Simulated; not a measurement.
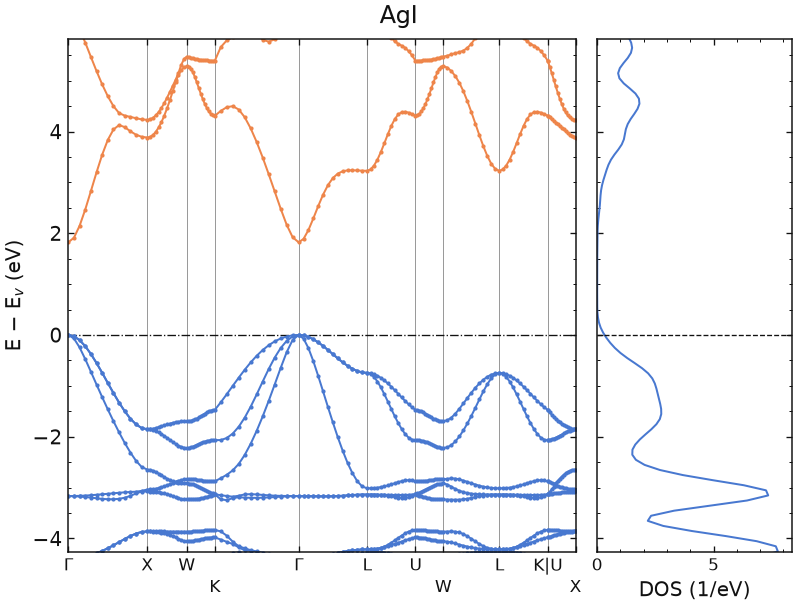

Band structure and density of states. Energies are counted from the top of the valence band. The DOS curve is built from the levels of the k mesh with Gaussians 0.55 eV wide, which also blur the band edges; ripples of that width can come from the mesh.

The material is zincblende AgI, space group F-43m, 2 atoms in the primitive cell; cubic a = 6.473 Å.

r2SCAN, built-in PAW, no spin polarisation, no spin-orbit coupling, 7×7×7 k mesh, 500 eV cutoff, Fermi-Dirac smearing of 0.05 eV.

Read off the fundamental gap and say whether it is direct.

Answer. A semiconductor. The gap along this path is 1.82 eV and direct: both edges lie at Γ.

How much do the top valence band and the lowest conduction band disperse along the path?

Answer. The top valence band spans 1.9 eV and the lowest conduction band 3.5 eV.

What are the direct gaps at X, W and Γ?

Answer. The direct gaps are 5.74 eV at X, 6.98 eV at W and 1.82 eV at Γ.

Where is the tallest peak of the filled states in the window?

Answer. Within the window shown, the tallest peak of the filled states lies 3.2 eV under the valence-band top, at about 7.3 states per eV and cell.

Spin-orbit coupling is left out, which matters for I. The PAW data sets were made with another functional. LDA, GGA and most meta-GGA functionals understate gaps.

Run time: the r2SCAN band structure behind this (2 atoms in its input) took 28 s of wall time on 2 threads of Intel Xeon at 2.5 GHz (Skylake/Cascade Lake). Command: `dft run input.yaml --threads 2 --pin off --max-ram 5632MiB --backend cpu --events-out ev --progress --plain --runs-dir out`. The host was shared with other jobs. The program was a development build.
